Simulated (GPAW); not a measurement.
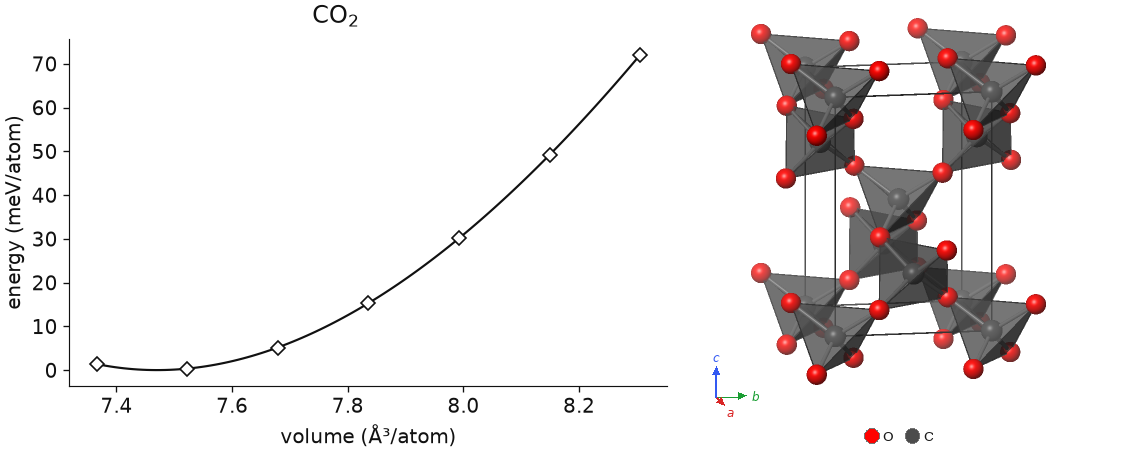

Plotted: energy against volume for CO₂, space group I-42d (No. 122). The conventional cell is drawn beside the plot.

Cell as given: a = 4.109 Å, b = 4.109 Å, c = 4.109 Å, α = 122.55°, β = 122.55°, γ = 85.63°; 6 atoms.

How it was computed, with GPAW 26.7.0: PAW DFT in plane waves, on a grid or in atomic orbitals, no spin polarisation; energies at scaled volumes of the given cell, shape and fractions fixed, counted from the fit's minimum, third-order Birch-Murnaghan fit. Level: LDA.

```csv
setting,value
k mesh,6×6×6
occupations,Fermi–Dirac
smearing width,0.05 eV
potentials,GPAW PAW data sets (gpaw data 1.2.1)
wave cutoff,800 eV
program settings,basis pw
```

> What equilibrium volume and bulk modulus follow from the curve?

A third-order Birch–Murnaghan fit gives V0 = 7.47 Å³/atom, B0 = 298 GPa and B′ = 4.3.

Note: the atomic fractions, and in a volume scan the shape, are frozen while scaling, which makes layered, chain and framework solids too stiff.

The LDA equation of state behind this (6 atoms in its input) took 5.1 min of wall time on one thread of Arm Neoverse V2. The host was shared with other jobs.
